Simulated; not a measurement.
System: AlGaAs₂, space group R3m (No. 160).

Structure:
```yaml
crystal:
  lattice:
    - [2.00505, 1.15762, 6.53749]
    - [-2.00505, 1.15762, 6.53749]
    - [0.00000, -2.31523, 6.53749]
  atoms:
    - { symbol: Al, position: [0.99971, 0.99971, 0.99971] }
    - { symbol: Ga, position: [0.50011, 0.50011, 0.50011] }
    - { symbol: As, position: [0.12502, 0.12502, 0.12502] }
    - { symbol: As, position: [0.62517, 0.62517, 0.62517] }
```

How it was computed, with an electronic-structure code: perturbation theory at the zone centre of a relaxed insulator, optical modes (intensities summed over a level), dielectric tensors and Born charges, a negative frequency is imaginary, spin-unpolarised plane waves. Level: PBEsol.

```
            setting   value
periodic directions       3
         potentials     PAW
        wave cutoff  420 eV
             k mesh   6×6×6
```

Predict the infrared spectrum of the zone-centre phonons.

The strongest infrared line is at 354.6 cm⁻¹, followed by 357.9 (57 % of it), 254.2 (49 % of it) and 242.5 (22 % of it).

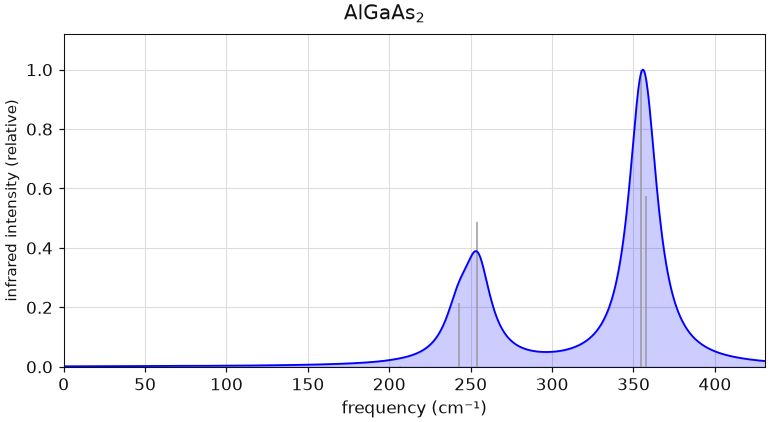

Lines are broadened by Lorentzians of 20 cm⁻¹ full width; the spectrum is scaled to its strongest line. These are zero-field (TO) frequencies; inactive modes don't show.

Limits of the calculation: response not fully shown to be converged on the k mesh.

Cost: the PBEsol phonon run behind this took 3.2 min (wall time) on 2 threads of Arm Neoverse V2, with a peak memory of 1.2 GiB. The command was `dft run input.yaml --threads 2 --pin off --max-ram 2211MiB --backend cpu --events-out ev --progress --plain --runs-dir out`. The host was shared with other jobs. The program was a development build.
